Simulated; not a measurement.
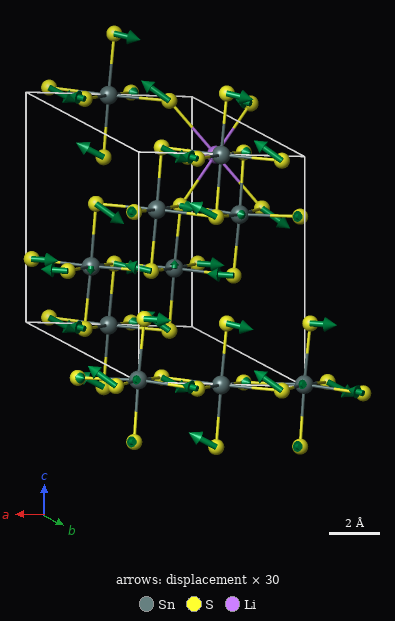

This is a relaxation of a defect cell of composition LiSn6S12 (cell charge +1) (coarse preliminary run). The starting structure is drawn; green arrows show the displacements, 30 times their true length.

A ball-and-stick model of the cell of the calculation, seen from a free direction.

Case: Li interstitial, charge +1, atoms relaxed at the host's cell.

Method: DFT PBE, scalar-relativistic, plane waves, PAW.

Input file:
```yaml
crystal:
  lattice:
    - [-3.7031249136, 6.4140004972, 0.0]
    - [3.7031249136, 0.0, 6.8276761257]
    - [5.5546873704, 3.2070002486, -6.8276761257]
  atoms:
    - { symbol: Sn, position: [-0.004431246, -0.0093307844, 0.0063046729] }
    - { symbol: Sn, position: [0.5015508987, -0.0016391, -0.0036611233] }
    - { symbol: Sn, position: [0.3315852006, 0.3319256001, 0.3338161978] }
    - { symbol: Sn, position: [0.8350814661, 0.3347410666, 0.3328504689] }
    - { symbol: Sn, position: [0.1710979127, 0.675997451, 0.6603619938] }
    - { symbol: Sn, position: [0.6651157679, 0.6683057667, 0.6703277899] }
    - { symbol: S, position: [0.3093180852, 0.2549699405, 0.0422536765] }
    - { symbol: S, position: [0.8234379326, 0.2608458455, 0.0419782284] }
    - { symbol: S, position: [0.6502649548, 0.5951841747, 0.3841015252] }
    - { symbol: S, position: [0.1551017649, 0.5985515178, 0.3748510968] }
    - { symbol: S, position: [0.4863801417, 0.9323918374, 0.7096280629] }
    - { symbol: S, position: [0.987996966, 0.9434269899, 0.7244100019] }
    - { symbol: S, position: [0.1786697007, 0.7232396768, 0.9422566648] }
    - { symbol: S, position: [0.6802865249, 0.7342748293, 0.9570386038] }
    - { symbol: S, position: [0.5164017119, 0.071482492, 0.2825651415] }
    - { symbol: S, position: [0.0115649018, 0.0681151488, 0.2918155699] }
    - { symbol: S, position: [0.3432287341, 0.4058208212, 0.6246884382] }
    - { symbol: S, position: [0.8573485814, 0.4116967262, 0.6244129902] }
    - { symbol: Li, position: [0.0833333333, 0.3333333333, 0.8333333333] }
  host:
    lattice:
      - [3.7031249136, 0.0, 0.0]
      - [-1.8515624568, 3.2070002486, 0.0]
      - [0.0, 0.0, 6.8276761257]
    atoms:
      - { symbol: Sn, position: [0.0, 0.0, 0.0] }
      - { symbol: S, position: [0.3333333333, 0.6666666667, 0.2164499894] }
      - { symbol: S, position: [0.6666666667, 0.3333333333, 0.7835500106] }
total_charge: 1
basis:
  ecutwfc: 420
  xc_grid: 2
kpoints:
  mp_grid: { grid: [1, 1, 1], shift: [0.0, 0.0, 0.0] }
hamiltonian:
  xc: pbe
scf:
  occupations: { method: gaussian, width: 0.01 }
output:
  forces: true
  stress: false
  eigenvalues: true
  charged_corrections:
    defect_position: [0.08333333, 0.33333333, 0.83333333]
    epsilon: [[16.679, 0.0, 0.0], [0.0, 16.679, 0.0], [0.0, 0.0, 3.6595]]
relax:
  adjacent_minimum: "off"
  f_tol: 0.025
  max_steps: 45
```

Command:
```bash
dft run input.yaml --threads 4 --pin off --max-ram 10240MiB --backend cpu --events-out ev --progress --plain --runs-dir out
```

> Which element moves most?

Sulfur: up to 0.047 Å, against 0.012 Å for tin.

> Describe the change and its energy.

Over 2 accepted moves (3 points after the start) the energy falls by 59.7 meV per cell of the calculation. Largest force component: 0.27 eV/Å at the start, 0.021 eV/Å at the end. The line search rejected the trial step at point 1 of the run, counted from 0. The largest moves, 0.047 Å, are those of S7 and S18. S18 goes along [−2 1 −1]. By element the largest moves are S 0.047 Å, Sn 0.012 Å. Li stays in place. The cell doesn't change. Some distances before and after: S18–Li19 2.888 → 2.934 Å, Sn2–S7 2.631 → 2.588 Å, Sn3–S15 2.612 → 2.574 Å, Sn3–S10 2.620 → 2.584 Å.

Limits of the set-up: the periodic images lie only 7.4 Å apart, so the values are limited by the cell's size; the cell is charged, on a uniform background, and energies carry no finite-size correction.

Cost: a run of the PBE relaxation behind this (19 atoms in its input) took 3.4 s of wall time on 4 threads of Intel Xeon 6975P-C (Granite Rapids), with a peak memory of 0.61 GiB. The machine was shared with other jobs. The program was a development build.
